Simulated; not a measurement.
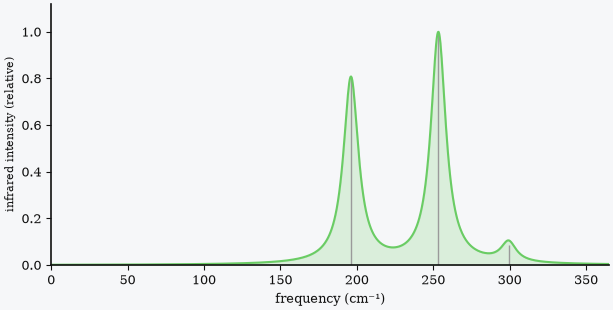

The figure shows the infrared spectrum of the zone-centre phonons for La₂O₃, space group P6/mmm (No. 191). Lines are broadened by Lorentzians of 12 cm⁻¹ full width; the spectrum is scaled to its strongest line. These are zero-field (TO) frequencies; inactive modes don't show.

Starting cell:
```
CELL_PARAMETERS angstrom
6.30306 0.00000 0.00000
-3.15153 5.45861 0.00000
0.00000 0.00000 3.25194
ATOMIC_POSITIONS crystal
La 0.33333 0.66667 0.50001
La 0.66667 0.33333 0.49999
O 0.50000 0.50000 0.00000
O 0.50000 0.00000 0.00000
O 0.00000 0.50000 0.00000
```

Calculation: perturbation theory at the zone centre of a relaxed insulator, optical modes (intensities summed over a level), dielectric tensors and Born charges, a negative frequency is imaginary, spin-unpolarised plane waves. Level: PBEsol.

- periodic directions: 3
- potentials: PAW
- wave cutoff: 420 eV
- k mesh: 6×6×6

> Which are the strongest infrared lines?

The strongest infrared line is at 253.3 cm⁻¹, followed by 196.2 (81 % of it) and 299.3 (9 % of it).

Limits of the calculation: structure snapped to symmetry.

Run time: the PBEsol phonon run behind this needed 6.1 min of wall time on one thread of AMD EPYC 7R13 (Zen 3). The command was `dft run input.yaml --threads 1 --pin off --max-ram 29491MiB --backend cpu --events-out ev --progress --plain --runs-dir out`. The host was shared with other jobs. The program was a development build.
